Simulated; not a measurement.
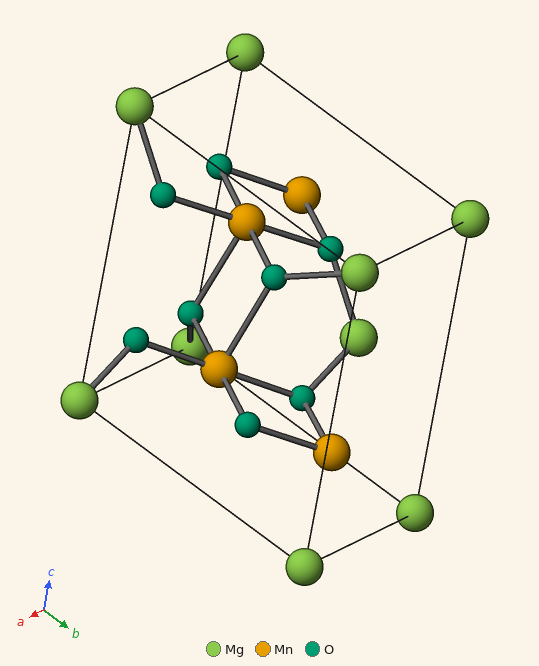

Shown here is a ball-and-stick view of the crystal, taken slightly off an axis. The parallelepiped is the cell (the run's own, in a reduced setting).

```
CELL_PARAMETERS angstrom
5.79773 0.00000 0.00000
0.00000 5.79773 0.00000
-2.89887 -2.89887 4.69933
ATOMIC_POSITIONS crystal
Mg 0.00000 0.00000 0.00000
Mg 0.25000 0.75000 0.50000
Mn 0.62500 0.87500 0.25000
Mn 0.62500 0.37500 0.75000
Mn 0.62500 0.37500 0.25000
Mn 0.12500 0.37500 0.75000
O 0.37700 0.62400 0.75400
O 0.38000 0.12700 0.25400
O 0.37700 0.13000 0.75400
O 0.87400 0.12700 0.25400
O 0.87300 0.12600 0.74600
O 0.37600 0.62300 0.24600
O 0.87300 0.62000 0.74600
O 0.87000 0.62300 0.24600
```

Method used: DFT, PAW plane waves, PBE+U. It ran with an energy cutoff of 420 eV, k-points about 0.31 Å⁻¹ apart, Methfessel-Paxton smearing of 0.3 eV, U_eff = 6.56 eV on Mn d, collinear spins.

Give the magnetic order and the moments.

Answer. In the lowest state found: antiferromagnetic (within this cell). Site moments: 2 Mn +3.7 μB and 2 Mn −3.7 μB. The net spin moment of the whole cell is 0.0 μB.

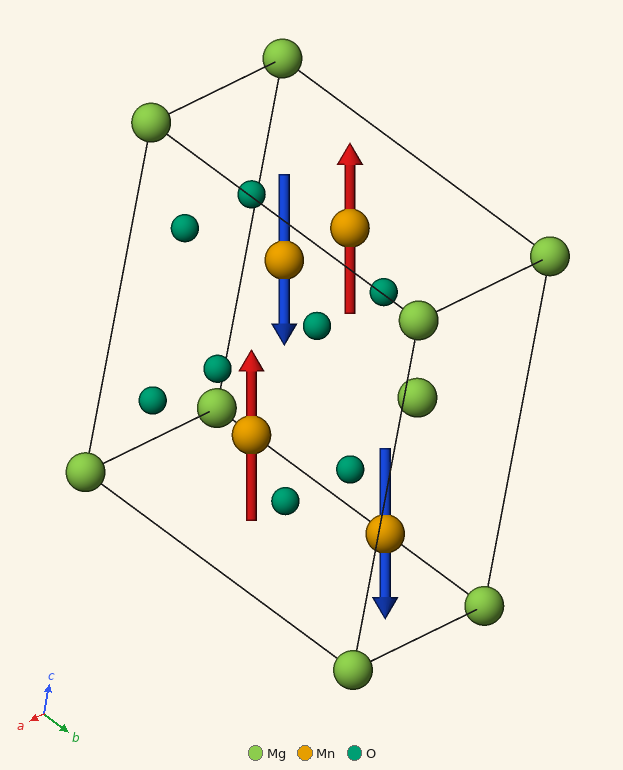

Arrows are the site magnetic moments above 0.25 μB (those induced on non-metal atoms are left out); longer means larger, and red and blue are up and down (without spin-orbit coupling the axis itself is arbitrary).

Where the cell comes from: a structure as deposited in the Crystallography Open Database, scaled to 103.8 % of the listed volume. No relaxation was applied. An electronic-structure calculation with the program was run on it.

At this level of theory the cell isn't at rest (force components up to 2.2 eV/Å), so its distances can differ from those at equilibrium, the more so the softer the solid, and its magnetic state may change on relaxation.

The run behind this (14 atoms in its input) took 2 min (wall time) on 2 threads (processor not recorded). The program was a development build.
